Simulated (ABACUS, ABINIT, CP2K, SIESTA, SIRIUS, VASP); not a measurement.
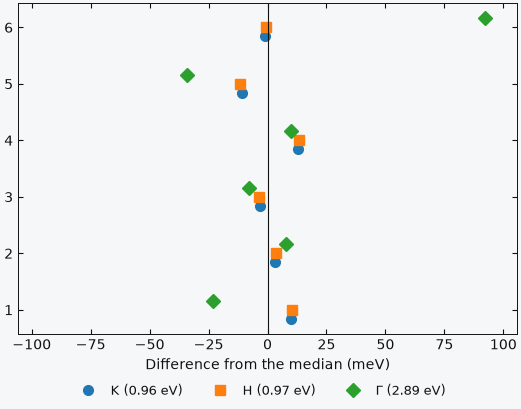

Lowest conduction level at each named k point, counted from the valence-band top at Γ, for MoTe₂, space group P6_3/mmc (No. 194), 6 atoms in the cell; a = 3.518 Å, c = 13.974 Å (hexagonal axes). Six programs ran PBE (no spin polarisation, no spin-orbit coupling) on the same cell and 9×9×2 k mesh. The plot shows each result less the median of the plane-wave and all-electron runs, which the legend gives. The smallest gap over all k points computed is less than these values: 0.71 eV in SIRIUS LAPW.

### The programs are ABACUS, ABINIT, CP2K, SIESTA, SIRIUS LAPW and VASP. Which number lies farthest out, and which program is it likely to be?

Number 6, off by +92 meV at Γ; it is SIESTA (local basis). The numbers: 1 CP2K; 2 VASP; 3 ABACUS; 4 SIRIUS LAPW; 5 ABINIT; 6 SIESTA.

The plane-wave and all-electron programs (SIRIUS LAPW, ABINIT, ABACUS and VASP) agree within 45 meV at these points; their potentials differ as well, also in the shells treated as valence. SIESTA departs by up to +92 meV (at Γ) and CP2K departs by up to −23 meV (at Γ).

| program | kind | valence electrons | K (eV) | H (eV) | Γ (eV) |
| --- | --- | --- | --- | --- | --- |
| CP2K | local basis | 52 | 0.970 | 0.977 | 2.870 |
| VASP | plane waves | 52 | 0.963 | 0.970 | 2.901 |
| ABACUS | plane waves | 92 | 0.957 | 0.963 | 2.885 |
| SIRIUS LAPW | all-electron | – | 0.973 | 0.980 | 2.903 |
| ABINIT | plane waves | 52 | 0.949 | 0.955 | 2.859 |
| SIESTA | local basis | 92 | 0.959 | 0.966 | 2.985 |

Settings. POTENTIAL_UZH Te GTH-PBE-q6, Mo GTH-PBE-q14; TZVP-MOLOPT-PBE-GTH basis, Fermi-Dirac smearing of 0.026 eV (CP2K 2026.2). VASP PAW PBE potentials, release 64 (Te, Mo_sv), 520 eV cutoff, Gaussian smearing of 0.014 eV (VASP 6.6.1). PseudoDojo NC SR 0.4.1 PBE standard, 1129 eV cutoff, Fermi-Dirac smearing of 0.05 eV (ABACUS). all-electron FP-LAPW (ZORA valence), Fermi-Dirac smearing of 0.05 eV (SIRIUS 7.12.0). JTH PAW PBE v2.0, 408 eV cutoff, Fermi-Dirac smearing of 0.05 eV (ABINIT). PseudoDojo 0.4 standard (PBE files), Fermi-Dirac smearing of 0.05 eV (SIESTA 5.4.2).

Spin-orbit coupling is left out, which matters for Te and Mo. LDA, GGA and most meta-GGA functionals understate gaps. SIESTA and CP2K: the basis of atomic orbitals isn't converged, which shifts gaps and empty levels.

Wall time with 6 atoms in the input: PBE single point in ABINIT, 64 s on one thread. Time covers all that its run computed. The hosts were shared, so the times are rough.
